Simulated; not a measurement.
A series of calculations on ScAl

## 1. Relaxation

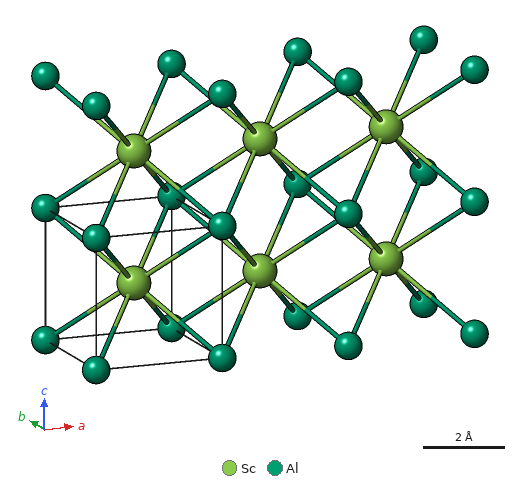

A crystal of ScAl (set up in Pm-3m), before the relaxation. Style: ball-and-stick. Shown: the cell of the calculation, repeated 3 × 1 × 2 with one cell outlined, slightly off an axis.

These are results of DFT PBEsol, scalar-relativistic, plane waves, PAW, not measurements.

Input file:
```yaml
crystal:
  lattice:
    - [3.37034897, 0.0, 0.0]
    - [0.0, 3.37034897, 0.0]
    - [0.0, 0.0, 3.37034897]
  atoms:
    - { symbol: Sc, position: [0.5, 0.5, 0.5] }
    - { symbol: Al, position: [0.0, 0.0, 0.0] }
basis:
  ecutwfc: 420
kpoints:
  mp_grid: { grid: [12, 12, 12] }
hamiltonian:
  xc: pbesol
scf:
  occupations: { method: gaussian, width: 0.1 }
output:
  forces: true
  stress: true
  eigenvalues: true
  write_density: true
  write_potential: true
  elf: true
  volumetric_format: npy
relax:
  adjacent_minimum: "off"
  f_tol: 0.005
  max_steps: 80
  cell: { stress_tol: 0.05 }
```

Launched with:
```bash
dft run input.yaml --threads 1 --pin off --max-ram 3072MiB --backend cpu --events-out ev --progress --plain --runs-dir out
```

Where does the relaxation end?

The energy falls by 5.1 meV per cell of the calculation in 3 accepted moves (4 points after the start). All forces vanish by symmetry, so only the cell relaxes. Pressure: −1.80 GPa at the start and −0.01 GPa at the end. The SCF was repeated once at an unchanged geometry on a basis and grid sized afresh for the cell, which shifted the energy by 0.2 meV per cell of the calculation at most. No atom moves by more than 0.005 Å relative to the cell. The drawn cell changes as follows: a = b = c 3.370 → 3.344 Å (−0.8 %); the volume changes by −2.3 %. Among the contacts that change: Sc1–Sc1 3.370 → 3.344 Å, Sc1–Al2 2.919 → 2.896 Å. The space group stays Pm-3m (No. 221).

## 2. Relaxation

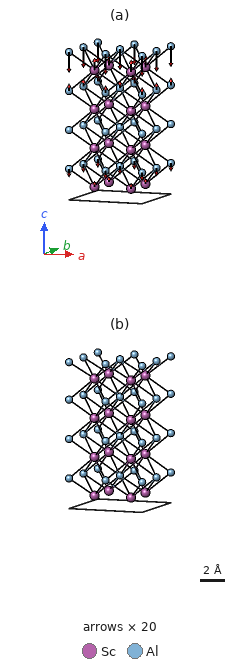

The structure of a slab of composition ScAl (cut from the Pm-3m phase) before (top) and after (bottom) a relaxation, at one scale. The red arrows give the displacements, magnified 20 times.

The picture is a ball-and-stick view of the 2 × 2 repeat of the cell, outlined in the plane, without the vacuum, seen slightly off an axis.

Case: (1 0 0) slab, atoms relaxed. The slab is the (1 0 0) face of ScAl.

Method: DFT PBE, scalar-relativistic, plane waves, PAW. Set-up: plane-wave cutoff 420 eV; k-point mesh 10 × 10 × 1; occupations gaussian; smearing width 0.1 eV; no spin polarisation; dipole correction; atoms relaxed in a fixed cell; force threshold 0.02 eV/Å; at most 60 steps.

Question: What changed between the two?

Answer: The atom that moves furthest relative to the layer's centre is an Al atom (0.091 Å along the normal (−c)). By element the largest moves are Al 0.091 Å, Sc 0.055 Å. The cell doesn't change. Among the contacts that change: Al–Sc 2.926 → 2.845 Å, Sc–Sc 3.379 → 3.426 Å, Al–Sc 2.926 → 2.889 Å, Al–Sc 2.926 → 2.952 Å. Among the angles between lasting bonds that change: Sc–Al–Sc 109.5° → 114.3°, Sc–Al–Sc 70.5° → 72.9°, Al–Sc–Al 109.5° → 111.6°. The energy falls by 41.6 meV per cell of the calculation in 3 geometry steps. The largest force component goes from 0.49 to 0.0056 eV/Å. The run took 110 s on 1 thread of Arm Neoverse V1, with other jobs on the host, peak memory 0.53 GiB.

## 3. A change

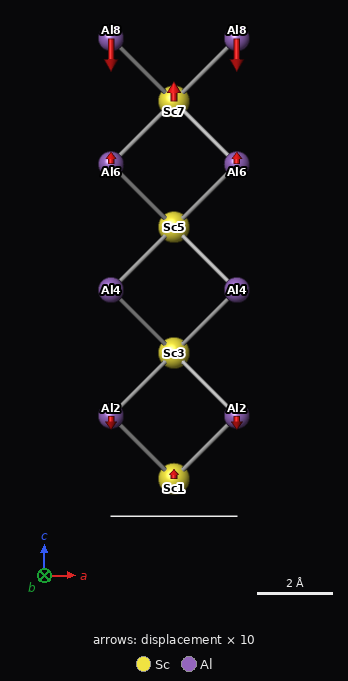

A (1 0 0) slab of ScAl as cut from the relaxed bulk. The red arrows show how the atoms are displaced, magnified 10 times. The picture is a ball-and-stick view of the cell of the calculation, outlined in the plane, without the vacuum, seen along the b axis.

Theory: DFT PBE, scalar-relativistic, plane waves, PAW. Settings: plane-wave cutoff 420 eV; occupations gaussian; smearing width 0.1 eV; no spin polarisation. The k-mesh is chosen for each cell (10×10×10, 10×10×1).

Q: What was done to the structure, and with what result?

A: The atoms of the slab are relaxed at the bulk's in-plane cell. The surface energy (mean of the two faces) falls from 1.54 to 1.51 J/m². The top spacing, between the Al and Sc planes, goes from 1.69 to 1.54 Å (−8.6 %), the bottom one (Sc to Al) from 1.69 to 1.62 Å (−3.8 %). The lattice vectors keep their values. The atom that moves furthest relative to the layer's centre is Al8 (0.091 Å along the normal (−c)). Largest moves by element: Al 0.091 Å, Sc 0.055 Å. Near-neighbour distances before and after: Al–Sc 2.926 → 2.845 to 2.952 Å.
